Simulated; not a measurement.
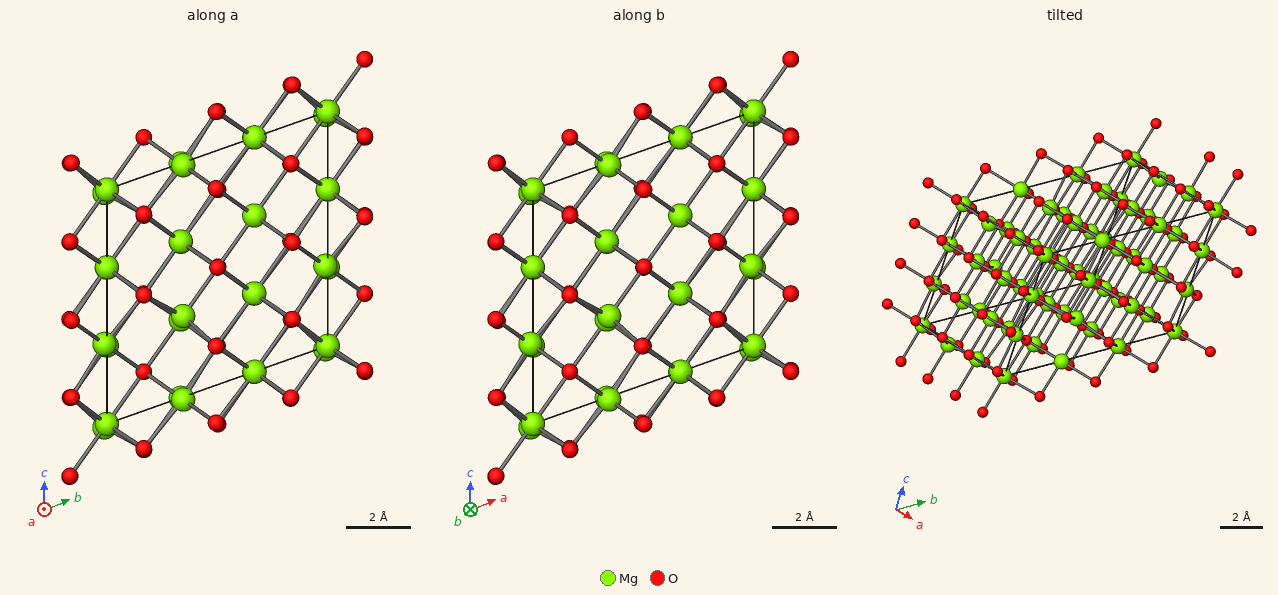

View along the a axis, along the b axis and slightly off an axis, drawn as a ball-and-stick model. The box is the simulation cell; atoms on or close to its faces, edges and corners are drawn wherever they repeat. Some atoms of the next cells are drawn as well.

Cell: a = 8.564 Å, b = 8.564 Å, c = 8.564 Å, α = 60.00°, β = 60.00°, γ = 60.00°.

A stick is drawn for Mg–O up to 2.54 Å (cut-off distances).

The composition is Mg₂₇O₂₆.

> What kind of lattice is this?

Face-centred cubic.

> Which atoms are bonded to O?

Each O has six Mg in a distorted octahedral arrangement at about 1.9 to 2.1 Å.

> Does the bonding give isolated units, chains, sheets or a framework?

The bonds build a three-dimensional framework.

Provenance: a structure as deposited in the Crystallography Open Database, repeated into a supercell with a point defect put in. The atoms were relaxed in a fixed cell with the program, DFT, PBE, plane-wave PAW, scalar-relativistic, frozen cores.

At this level of theory the cell isn't at rest (compressed, at 38 GPa), so its distances can differ from those at equilibrium, the more so the softer the solid.

Run time: the run behind this (53 atoms in its input) took 46 s of wall time on 4 threads of Intel Xeon Platinum 8259CL (Skylake/Cascade Lake), with a peak memory of 2.7 GiB. The host was shared, so the time is rough. The program was a development build.
